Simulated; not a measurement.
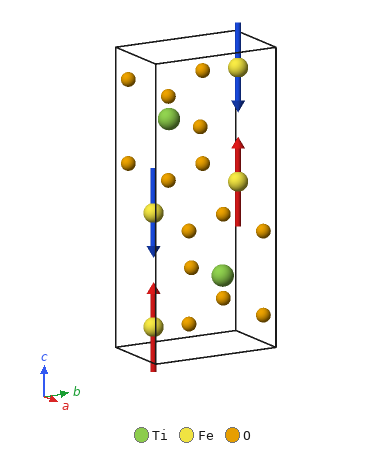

Spheres-only representation of a periodic structure, projected slightly off an axis. The outline marks the cell (the run's own, in a reduced setting). Arrows are the site magnetic moments above 0.25 μB (those induced on non-metal atoms are left out); longer means larger, and red and blue are up and down (without spin-orbit coupling the axis itself is arbitrary).

This is the lowest state found for TiFe$_{2}$O$_{5}$. Run with an electronic-structure code, DFT, PAW plane waves, PBE+U and these settings: cutoff 420 eV, k-points about 0.36 Å⁻¹ apart, Fermi-Dirac smearing of 0.1 eV, U_eff = 5.96 eV on Fe d, U_eff = 4.97 eV on Ti d, collinear spins.

Question: Classify the order and state the moments.

Answer: Antiferromagnetic (within this cell). Site moments: 2 Fe +3.8 μB and 2 Fe −3.8 μB. The net spin moment of the whole cell is 0.0 μB.

Provenance: a structure as deposited in the Crystallography Open Database, scaled to 98.9 % of the listed volume; not relaxed. It was run through an electronic-structure code as a DFT input.

At this level of theory the cell isn't at rest (compressed, at 18 GPa and force components up to 2.2 eV/Å), so its distances can differ from those at equilibrium, the more so the softer the solid, and its magnetic state may change on relaxation.

Cost: the run behind this (16 atoms in its input) took 3.2 min of wall time on 2 threads of Intel Xeon Platinum 8259CL (Skylake/Cascade Lake). Command: `dft run input.yaml --threads 2 --pin off --max-ram 5120MiB --backend cpu --events-out ev --progress --plain --runs-dir out`. The host was shared, and the program was a development build.
